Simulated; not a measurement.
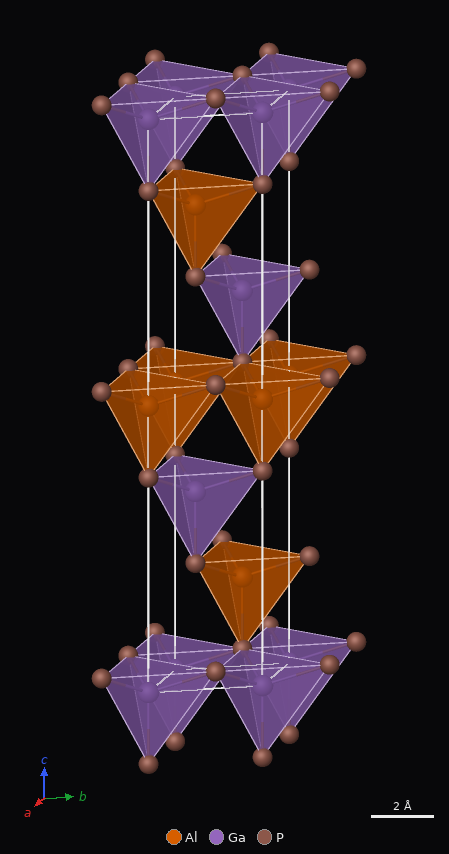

Polyhedral representation of a periodic structure, projected slightly off an axis. The frame is the conventional unit cell; atoms at its boundary are shown with their periodic copies. A few atoms beyond the faces are included.

A stick is drawn for Al–P up to 2.96 Å, Ga–P up to 2.98 Å (cut-off distances).

The composition is AlGaP2.

**What is the coordination of Al?**

Each Al has four P in a tetrahedral arrangement at about 2.4 Å.

**What lies around Ga?**

Four P in a tetrahedral arrangement at about 2.4 Å.

**What is the topology of the bonding, in broad terms?**

The bonds build a three-dimensional framework.

**How do the coordination polyhedra connect to each other, and what are they?**

The polyhedra are AlP4 tetrahedra and GaP4 tetrahedra; they share corners.

The model was built from a structure listed in the Materials Project, with elements exchanged, so it need not be a known form of the compound. Cell shown after relaxation with the program, DFT PBEsol, scalar-relativistic, plane waves, PAW.

Time and hardware: the PBEsol cell relaxation behind this (16 atoms in its input) took 1.7 min of wall time on 2 threads of Intel Xeon Platinum 8259CL (Skylake/Cascade Lake), with a peak memory of 1.1 GiB. The host was shared, and the program was a development build.
